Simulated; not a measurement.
**Mending a single-point calculation on Al3GaN4**

System: Al3GaN4 (P-43m, 8 atoms in the cell).
Method of run A: DFT, PBEsol, plane waves, PAW, no spin polarisation.

The structure derives from a Materials Project entry. Some settings of this run were made unusual or wrong on purpose. Text and figures count atoms from 1; the logs count them from 0 in places.

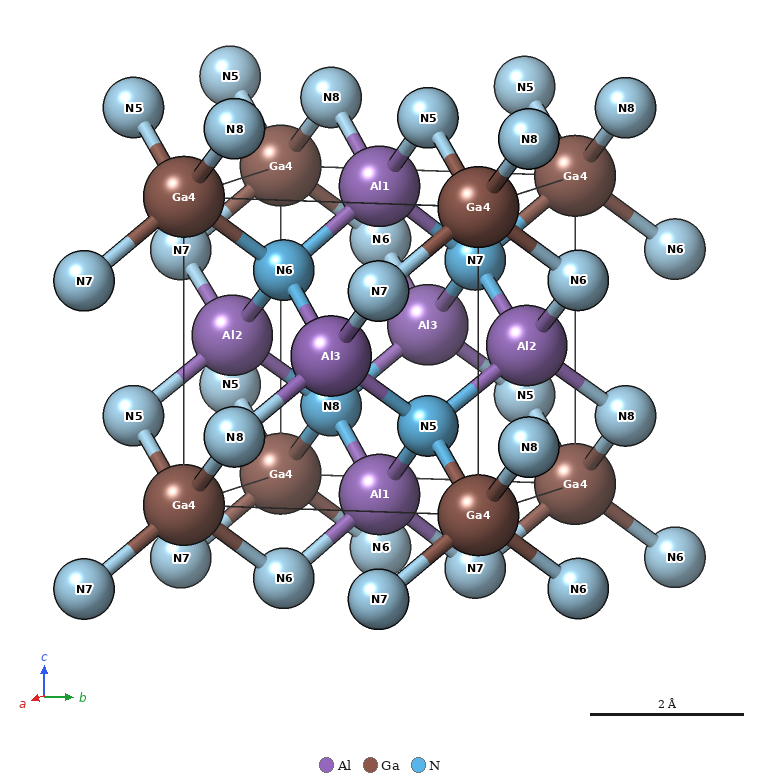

**Figure 1.** The structure as given in the input (ball-and-stick view of the cell of the calculation, seen slightly off an axis; neighbours outside the cell are drawn fainter; atoms are numbered from 1 in the order of the input). An atom can appear more than once, as a periodic image. Near neighbours in the periodic cell (some may lie outside the picture): Al has 4 N at 1.74 Å; Ga has 4 N at 1.79 Å; N has 3 Al at 1.74 Å and 1 Ga at 1.79 Å.

Input, run A:
```yaml
crystal:
  lattice:
    - [4.0544352532, 0.0, 0.0]
    - [0.0, 4.0544352532, 0.0]
    - [0.0, 0.0, 4.0544352532]
  atoms:
    - { symbol: Al, position: [0.5, 0.5, 0.0] }
    - { symbol: Al, position: [0.5, 0.0, 0.5] }
    - { symbol: Al, position: [0.0, 0.5, 0.5] }
    - { symbol: Ga, position: [0.0, 0.0, 0.0] }
    - { symbol: "N", position: [0.7447077174, 0.7447077174, 0.2552922826] }
    - { symbol: "N", position: [0.7447077174, 0.2552922826, 0.7447077174] }
    - { symbol: "N", position: [0.2552922826, 0.7447077174, 0.7447077174] }
    - { symbol: "N", position: [0.2552922826, 0.2552922826, 0.2552922826] }
basis:
  ecutwfc: "120 eV"
kpoints:
  mp_grid: { grid: [6, 6, 6] }
hamiltonian:
  xc: pbesol
scf:
  occupations: { method: gaussian, width: 0.05 }
  max_iter: 50
output:
  forces: true
  eigenvalues: true
  stress: true
```

Command:
```bash
dft run input.yaml --threads 2 --pin off --max-ram 5120MiB --backend cpu --events-out ev --progress --plain --runs-dir out
```

Hardware: 2 threads of AMD EPYC (Zen 3), 189 GiB of memory available, shared host.

Output, shortened to warnings, some set-up lines, iterations and results (run A):
```
Warning: basis.ecutwfc = 120 eV is below the records' recommended 420 eV, and the density's cutoff is lower with it unless basis.ecutrho_ratio is high enough to keep the records' density cutoff: compare with a run at a higher cutoff
Basis set: ecut = 120 eV, 203 PW (Γ), exchange–correlation on 30×30×30 points (8 copies of the dense FFT grid, shifted against one another)
Symmetry: 24 space group operations
k-points: 20 of 216 (time reversal used)
Initial density: superposition of atomic densities (neutral atoms: chi_scale 0, normalization atom), corrected by the library's trained network
[...]
SCF iter   1: F=—  HF=-6733.759674 eV  |F-HF|=—  |Δ(HF+E_count)|=         —  Δρ=3.85e-1  dr2=5.08e1  ethr=1.77e-3  ⟨swp⟩=8.0  Hψ=3043  notcnv=0  defer=5
SCF iter   2: F=—  HF=-6693.688391 eV  |F-HF|=—  |Δ(HF+E_count)|=    4.01e1  Δρ=1.53e-1  dr2=7.05e0  ethr=1.77e-3  ⟨swp⟩=3.8  Hψ=1788  notcnv=0  defer=70
SCF iter   3: F=—  HF=-6686.734809 eV  |F-HF|=—  |Δ(HF+E_count)|=    6.95e0  Δρ=2.42e-2  dr2=1.72e-1  ethr=1.77e-3  ⟨swp⟩=3.2  Hψ=1397  notcnv=0  defer=50
SCF iter   4: F=—  HF=-6686.654063 eV  |F-HF|=—  |Δ(HF+E_count)|=   8.07e-2  Δρ=4.62e-3  dr2=1.30e-2  ethr=4.11e-4  ⟨swp⟩=2.1  Hψ=1125  notcnv=0  defer=52
SCF iter   5: F=—  HF=-6686.650635 eV  |F-HF|=—  |Δ(HF+E_count)|=   3.43e-3  Δρ=1.20e-3  dr2=6.79e-4  ethr=3.10e-5  ⟨swp⟩=2.2  Hψ=780  notcnv=0  defer=32
SCF iter   6: F=—  HF=-6686.650309 eV  |F-HF|=—  |Δ(HF+E_count)|=   3.26e-4  Δρ=7.81e-5  dr2=2.78e-6  ethr=1.62e-6  ⟨swp⟩=2.0  Hψ=851  notcnv=0  defer=32
SCF iter   7: F=—  HF=-6686.648832 eV  |F-HF|=—  |Δ(HF+E_count)|=   1.48e-3  Δρ=4.67e-5  dr2=7.25e-7  ethr=2.38e-10  ⟨swp⟩=12.0  Hψ=3096  notcnv=0
SCF iter   8: F=-6686.648832 eV  HF=-6686.648832 eV  |F-HF|=3.09e-8  |Δ(HF+E_count)|=   5.69e-8  Δρ=1.11e-5  dr2=5.48e-8  ethr=2.38e-10  ⟨swp⟩=3.0  Hψ=2130  notcnv=0
SCF 1 converged in 8 iterations: F = -6686.648832 eV  dr2 = 5.48e-8
SCF converged after 8 iterations
Free energy (F): -6686.648832 eV
Harris-Foulkes:  -6686.648832 eV  (|F-HF|=3.09e-8)
Internal energy: -6686.648832 eV  (E = F + TS)
E sigma→0 (E₀):  -6686.648832 eV
Fermi energy:    13.076052 eV
--- Per-component energies (eV) ---
  E_band       = -10.386034
  E_kinetic    = 851.700924
  E_local      = -2506.167874  (includes V_loc(G=0)·N_el)
  E_nonlocal   = 626.969429
  E_hartree    = 1064.639733
  E_xc         = -482.556301
  E_vxc        = -523.474784  (∫ρ·V_xc dr)
  E_paw        = -3802.927736  (= ΣΔE_a)
  E_vpaw       = -587.473167  (= ΣTr[D̂ρ^β])
  E_aug_tail   = -1.209938  (compensation charges beyond the density's cutoff)
  E_ewald      = -2438.129859
  E_core_change = 1.032790  (= ΣΔE_core)
  E_smearing   = -0.000000  (= −TS)
  E_closure    = -0.000000  (closes the sum)
  Σ components = -6686.648832   (vs F -6686.648832, Δ=0.00e0)
--- Forces (eV/Å), atoms counted from 1 ---
  atom   1  Al    -0.00000000     0.00000000    -0.00000000
  atom   2  Al    -0.00000000    -0.00000000     0.00000000
  atom   3  Al    -0.00000000     0.00000000    -0.00000000
  atom   4  Ga    -0.00000000     0.00000000    -0.00000000
  atom   5  N      1.72969561     1.72969561    -1.72969561
  atom   6  N      1.72969561    -1.72969561     1.72969561
  atom   7  N     -1.72969561     1.72969561     1.72969561
  atom   8  N     -1.72969561    -1.72969561    -1.72969561
  max |Σ_I F_I| component: 1.33e-15 eV/Å
--- Stress (GPa, compression-positive) ---
       49.656737       0.000000       0.000000
        0.000000      49.656737      -0.000000
        0.000000      -0.000000      49.656737
  P = ⅓ Tr σ = 49.6567 GPa (496.567 kbar)
```

Question: Diagnose this run and give a change of the input that cures it.

Answer: A setting was made wrong on purpose: a cutoff far too low (`basis.ecutwfc`). The plane-wave basis is far from complete, so energies, forces and above all the stress are wrong. The run converged all the same; its numbers are those of the faulty input and shouldn't be used. The program warns: the cutoff is below the recommended one.

A run of the same system that converges differs from this input as follows (lines with − go, lines with + come):
```diff
-  ecutwfc: "120 eV"
+  ecutwfc: 420
-  max_iter: 50
```

Output, shortened to warnings, some set-up lines, iterations and results (run B):
```
Basis set: ecut = 420 eV, 1309 PW (Γ), exchange–correlation on 60×60×60 points (8 copies of the dense FFT grid, shifted against one another)
Symmetry: 24 space group operations
k-points: 20 of 216 (time reversal used)
Initial density: superposition of atomic densities (neutral atoms: chi_scale 0, normalization atom), corrected by the library's trained network
[...]
SCF iter   1: F=—  HF=-6836.713656 eV  |F-HF|=—  |Δ(HF+E_count)|=         —  Δρ=1.32e-2  dr2=1.09e-1  ethr=1.77e-3  ⟨swp⟩=8.3  Hψ=3106  notcnv=0  defer=3
SCF iter   2: F=—  HF=-6836.679711 eV  |F-HF|=—  |Δ(HF+E_count)|=   3.39e-2  Δρ=2.84e-3  dr2=4.31e-3  ethr=2.59e-4  ⟨swp⟩=2.3  Hψ=1070  notcnv=0  defer=73
SCF iter   3: F=—  HF=-6836.678833 eV  |F-HF|=—  |Δ(HF+E_count)|=   8.78e-4  Δρ=1.18e-3  dr2=4.87e-4  ethr=1.03e-5  ⟨swp⟩=2.6  Hψ=910  notcnv=0  defer=53
SCF iter   4: F=—  HF=-6836.678787 eV  |F-HF|=—  |Δ(HF+E_count)|=   4.61e-5  Δρ=2.12e-4  dr2=1.88e-5  ethr=1.16e-6  ⟨swp⟩=2.2  Hψ=854  notcnv=0  defer=53
SCF iter   5: F=—  HF=-6836.678804 eV  |F-HF|=—  |Δ(HF+E_count)|=   1.69e-5  Δρ=6.08e-5  dr2=1.54e-6  ethr=4.47e-8  ⟨swp⟩=2.0  Hψ=925  notcnv=0  defer=53
SCF iter   6: F=-6836.678804 eV  HF=-6836.678804 eV  |F-HF|=1.29e-8  |Δ(HF+E_count)|=   4.45e-7  Δρ=1.16e-5  dr2=8.13e-8  ethr=2.38e-10  ⟨swp⟩=8.2  Hψ=2809  notcnv=0
SCF 1 converged in 6 iterations: F = -6836.678804 eV  dr2 = 8.13e-8
SCF converged after 6 iterations
Free energy (F): -6836.678804 eV
Harris-Foulkes:  -6836.678804 eV  (|F-HF|=1.29e-8)
Internal energy: -6836.678804 eV  (E = F + TS)
E sigma→0 (E₀):  -6836.678804 eV
Fermi energy:    12.520078 eV
--- Per-component energies (eV) ---
  E_band       = 139.159046
  E_kinetic    = 771.575648
  E_local      = -2830.934256  (includes V_loc(G=0)·N_el)
  E_nonlocal   = 653.549552
  E_hartree    = 1265.071688
  E_xc         = -444.591885
  E_vxc        = -474.975934  (∫ρ·V_xc dr)
  E_paw        = -3814.252665  (= ΣΔE_a)
  E_vpaw       = -510.194670  (= ΣTr[D̂ρ^β])
  E_aug_tail   = 0.000183  (compensation charges beyond the density's cutoff)
  E_ewald      = -2438.129859
  E_core_change = 1.032790  (= ΣΔE_core)
  E_smearing   = -0.000000  (= −TS)
  E_closure    = -0.000000  (closes the sum)
  Σ components = -6836.678804   (vs F -6836.678804, Δ=0.00e0)
--- Forces (eV/Å), atoms counted from 1 ---
  atom   1  Al    -0.00000000     0.00000000     0.00000000
  atom   2  Al    -0.00000000     0.00000000     0.00000000
  atom   3  Al    -0.00000000     0.00000000    -0.00000000
  atom   4  Ga    -0.00000000     0.00000000     0.00000000
  atom   5  N     -0.12437062    -0.12437062     0.12437062
  atom   6  N     -0.12437062     0.12437062    -0.12437062
  atom   7  N      0.12437062    -0.12437062    -0.12437062
  atom   8  N      0.12437062     0.12437062     0.12437062
  max |Σ_I F_I| component: 3.61e-16 eV/Å
--- Stress (GPa, compression-positive) ---
       80.840879      -0.000000       0.000000
        0.000000      80.840879      -0.000000
       -0.000000      -0.000000      80.840879
  P = ⅓ Tr σ = 80.8409 GPa (808.409 kbar)
```

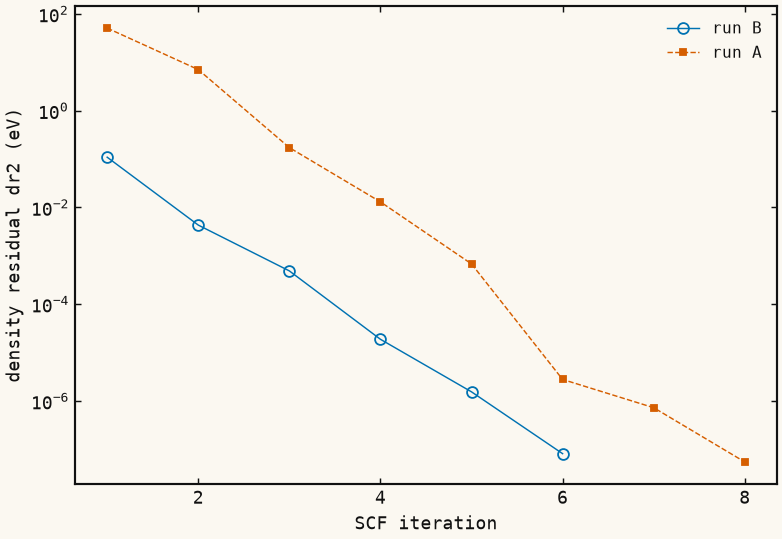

**Figure 2.** Convergence of the two runs: density residual dr2 against the SCF iteration. Run B takes 6 iterations in all, and run A takes 8.

The two runs side by side:

| quantity | run A | run B |
| --- | --- | --- |
| outcome | converged | converged |
| free energy per atom (eV) | −835.8311 | −854.5849 |
| gap on the mesh (eV) | 3.00 | 3.46 |
| pressure (GPa) | 49.66 | 80.84 |
| largest force (eV/Å) | 2.996 | 0.215 |
| SCF iterations | 8 | 6 |
| irreducible k-points | 20 | 20 |
| plane waves at Γ | 203 | 1309 |
| wall time (shared host) | 2.1 s | 8.5 s |

The free energy of run B is 18753.7 meV per atom lower, which comes mainly from the change of cutoff or grids; a solver setting shouldn't move a converged energy. The gap on the mesh goes from 3.00 to 3.46 eV. The pressure goes from 49.66 to 80.84 GPa. The largest force goes from 2.996 to 0.215 eV/Å. More plane waves can only lower the energy of a fixed Hamiltonian, so the higher cutoff gives the lower value. The lower cutoff gives the lower pressure, as an incomplete plane-wave basis does (Pulay stress). The SCF takes 6 iterations against 8. The plane waves at Γ go from 203 to 1309. On the same kind of shared host run B took about 4 times as long.

Notes on run B: The cell is under a pressure of 81 GPa at this level, so it is not at its volume of zero pressure.
